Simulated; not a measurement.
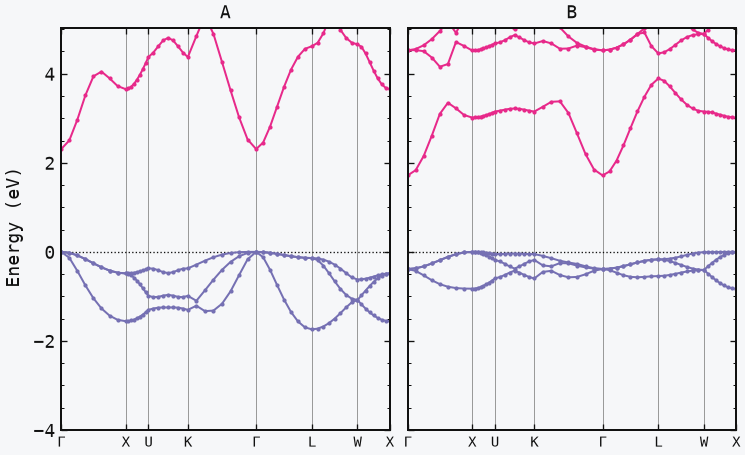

Band structures of two compounds with space group Fm-3m and 3 atoms in the cell that differ in one element, each in its own cell. Zero is the valence-band top, or the Fermi level for a metal. Computed with an electronic-structure code: DFT, LDA, all-electron PAW with datasets made for the crystal, scalar-relativistic, no spin polarisation.

Which panel is which compound? They are Na$_{2}$S and Rb$_{2}$S.

A is Na$_{2}$S; B is Rb$_{2}$S. Gaps along the path: Na$_{2}$S 2.31 eV (direct), at 22.9 Å³ per atom; Rb$_{2}$S 1.72 eV (indirect), at 39.2 Å³ per atom. Going from Na to the heavier Rb narrows the gap by 0.59 eV.

Time and hardware: of two timed runs behind this (inputs of 3 atoms), the shorter needed 7.5 s of wall time and the longer 9.3 s, on one thread (processor not recorded). The program was a development build.
